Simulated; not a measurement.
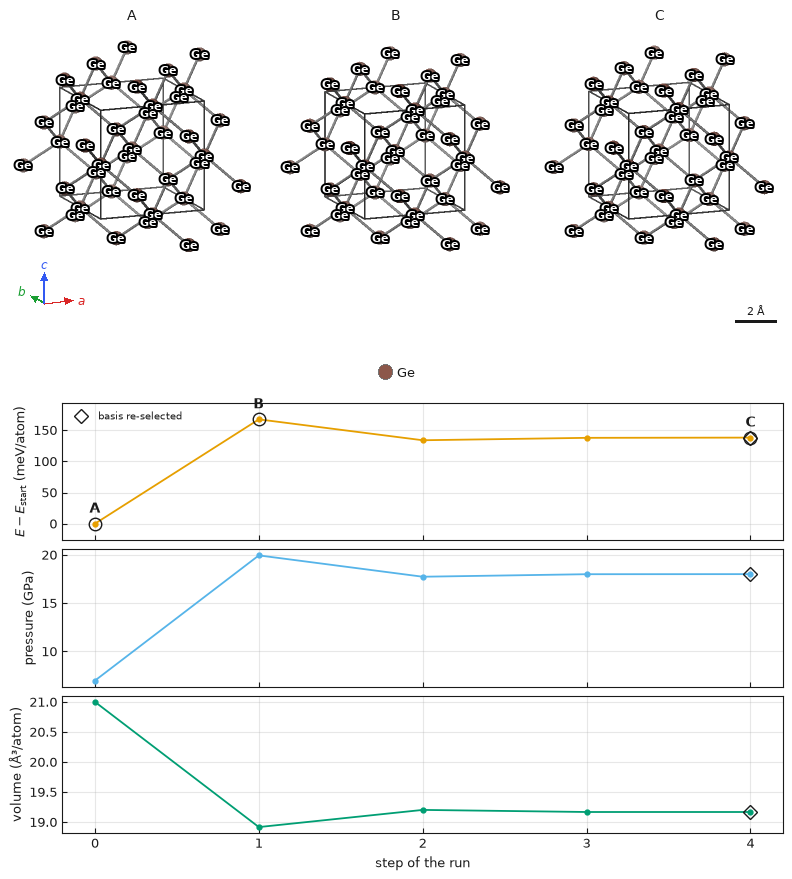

Frames of a relaxation of crystalline Ge (set up in Fd-3m), marked on the history of the run. Style: ball-and-stick. Shown: the conventional cell (4 times the calculation's cell), slightly off an axis. Lengths and directions refer to the drawn axes.

Case: relaxed at 18 GPa.

Method: DFT PBEsol, scalar-relativistic, plane waves, PAW. (plane-wave cutoff 420 eV; k-point mesh 14 × 14 × 14; occupations fixed; target pressure 18 GPa; no spin polarisation; cell and atoms relaxed; force threshold 0.001 eV/Å; at most 60 steps)

Question: Describe the path.

Answer: After 3 accepted moves (4 points after the start) the energy has risen by 138 meV per atom. With the target pressure of 18 GPa, the enthalpy E + pV changes by −67.9 meV per atom. All forces vanish by symmetry, so only the cell relaxes. The pressure goes from 6.98 to 18.00 GPa. The SCF was repeated once at an unchanged geometry on a basis and grid sized afresh for the cell, which shifted the energy by 0.4 meV per atom at most. No atom moves by more than 0.005 Å relative to the cell. Cell: a = b = c 5.518 → 5.353 Å (−3.0 %). Volume −8.7 %. Among the contacts that change: Ge–Ge 2.389 → 2.318 Å. The space group stays Fd-3m (No. 227). Cost: 13 s on 1 thread of Intel(R) Xeon(R) 6975P-C (Granite Rapids), on a shared host, peak memory 0.4 GiB. From step 0 to 1: volume −9.9 %, energy +167 meV per atom. From step 1 to 4: volume +1.3 %, energy −29.3 meV per atom.

```tsv
step	E − E(0), meV/atom	pressure, GPa	volume, Å³/atom	note
0	0.00	6.98	21.001	
1	167.32	19.94	18.917	
2	133.81	17.73	19.203	
3	137.68	18.00	19.168	
4	138.05	18.00	19.168	same geometry, new basis
```
